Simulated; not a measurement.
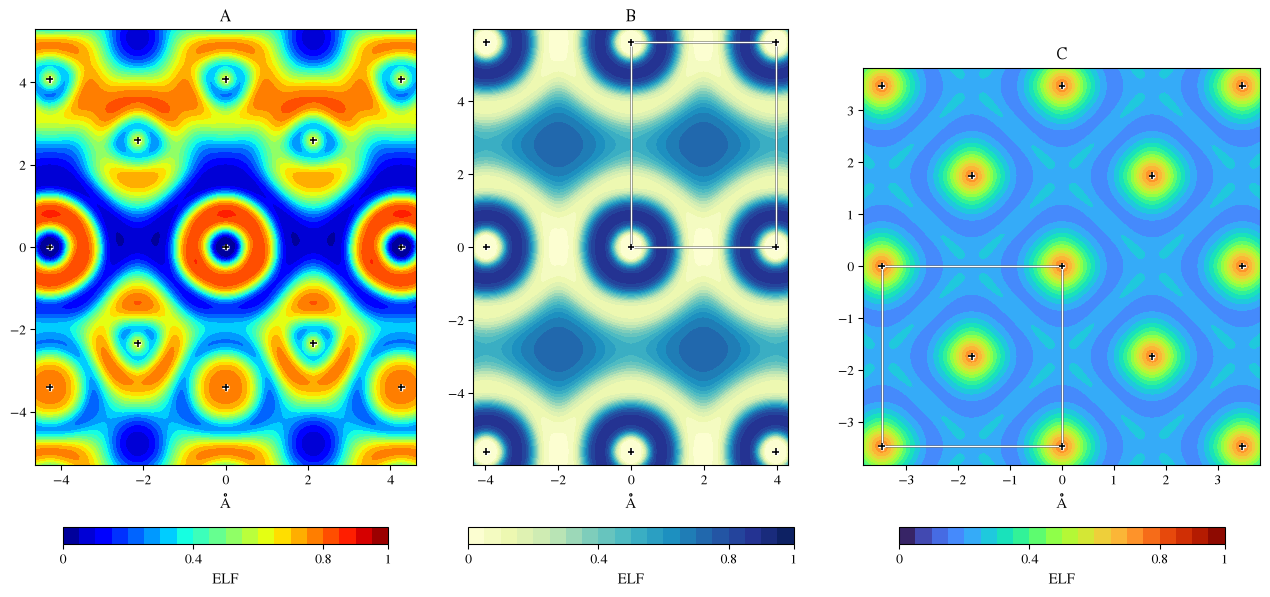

The ELF of 3 systems, each on a plane through atoms (crosses mark nuclei in the plane).

Computed with an electronic-structure code, Kohn-Sham DFT of a periodic cell, PBE, built-in PAW.

System 1: Ba, the (101) plane of the conventional cell. Space group Pm-3m; a cell that goes back to a database of computed crystals (as listed there, or changed since), not necessarily the ambient phase.

```
CELL_PARAMETERS angstrom
3.96927 0.00000 0.00000
0.00000 3.96927 0.00000
0.00000 0.00000 3.96927
ATOMIC_POSITIONS crystal
Ba 0.00000 0.00000 0.00000
```

System 2: Ni, the (010) plane of the conventional cell. Space group Fm-3m; a cell that goes back to a database of computed crystals (as listed there, or changed since), not necessarily the ambient phase; computed pressure about 8 GPa in this cell; spin-polarised.

```yaml
crystal:
  lattice:
    - [3.47515, 0.00000, 0.00000]
    - [0.00000, 3.47515, 0.00000]
    - [0.00000, 0.00000, 3.47515]
  atoms:
    - { symbol: Ni, position: [0.00000, 0.00000, 0.00000] }
    - { symbol: Ni, position: [0.50000, 0.50000, 0.00000] }
    - { symbol: Ni, position: [0.50000, 0.00000, 0.50000] }
    - { symbol: Ni, position: [0.00000, 0.50000, 0.50000] }
```

System 3: LaSi3Rh, the (010) plane of the conventional cell. Space group I4mm; a cell that goes back to a database of computed crystals (as listed there, or changed since), not necessarily the ambient phase.

Which map belongs to which system?

Panel A is system 3, LaSi3Rh: the plane holds La, Rh and Si. Si–Rh (2.38 Å): the ELF peaks at about 0.75 in the valence shell of Si, 0.8 Å from its nucleus, and is about 0.45 at the midpoint. Panel B is system 1, Ba: the plane holds Ba. Ba–Ba (3.97 Å): the ELF is about 0 at the midpoint (no localised pair shows between them). Panel C is system 2, Ni: the plane holds Ni. Ni–Ni (2.46 Å): the ELF is about 0.25 at the midpoint: no shared electron pair shows on this line.

Run times: 3 timed runs behind this (PBE single point) took 0.82 to 13 s of wall time each, on 2 threads of Arm Neoverse V2 or Intel Xeon Platinum 8259CL (Skylake/Cascade Lake). Launch command of the longest: `dft run input.yaml --threads 2 --pin off --max-ram 5120MiB --backend cpu --events-out ev --progress --plain --runs-dir out`. The hosts were shared, so the times are rough. The program was a development build.
